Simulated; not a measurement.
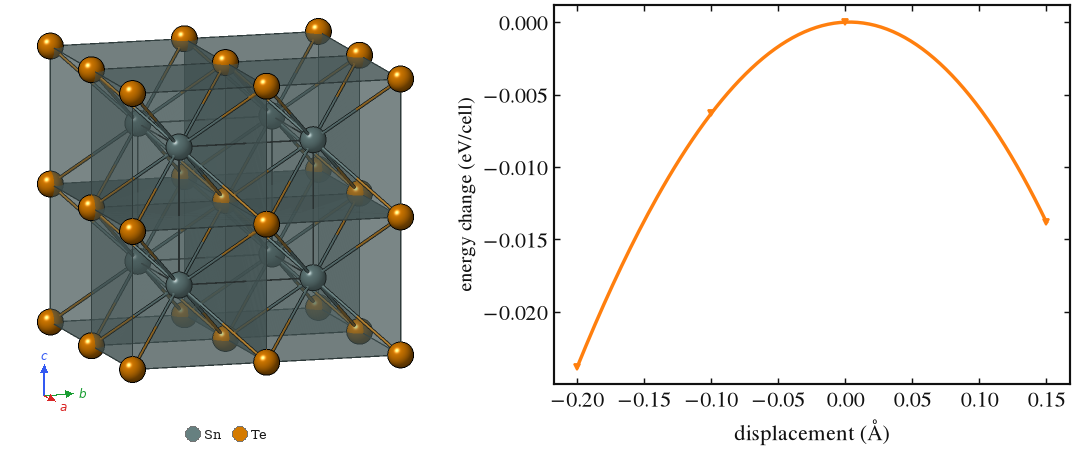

The picture above shows the energy change against displacement for SnTe, space group Pm-3m (No. 221). The cell is drawn beside the plot.

Starting cell:
```
CELL_PARAMETERS angstrom
3.90470 0.00000 0.00000
0.00000 3.90470 0.00000
0.00000 0.00000 3.90470
ATOMIC_POSITIONS crystal
Sn 0.00000 0.00000 0.00000
Te 0.50000 0.50000 0.50000
```

Calculation: all atoms of one element of a crystal moved along a line, all else fixed, by plane-wave density functional theory with PAW datasets, free energies less that of the undisturbed cell, pressure positive in compression; scalar-relativistic. Level: r2SCAN, no spin polarisation.

wave cutoff 500 eV; k mesh 12×12×12; occupations Gaussian; smearing width 0.15 eV; k shift (0, 0, 0) (mesh steps); start as given; moved element Te; direction (0, 0, 1) (Cartesian unit vector).

From this curve and the settings, what does the calculation give for the force along the direction (sum over moved atoms) and pressure at the same points?

The force along the direction (sum over moved atoms) rises from −0.2217 eV/Å at displacement −0.20 Å to 0.1770 eV/Å at 0.15 Å, and changes sign near 0.00 Å. The pressure goes from −0.204 GPa at displacement −0.20 Å to −0.418 GPa at 0.15 Å, not monotonically, with a low of −0.705 GPa at 0.00 Å.

```csv
displacement (Å),force along the direction (sum over moved atoms) (eV/Å),pressure (GPa)
-0.20,-0.2217,-0.204
-0.10,-0.1231,-0.577
0.00,0.0000,-0.705
0.15,0.1770,-0.418
```

Note: reference crystal is not relaxed.

Cost: 4 of the runs behind this (r2SCAN single point; inputs of 2 atoms) needed 8.1 to 29 s of wall time each, on one thread (processor not recorded). The program was a development build.
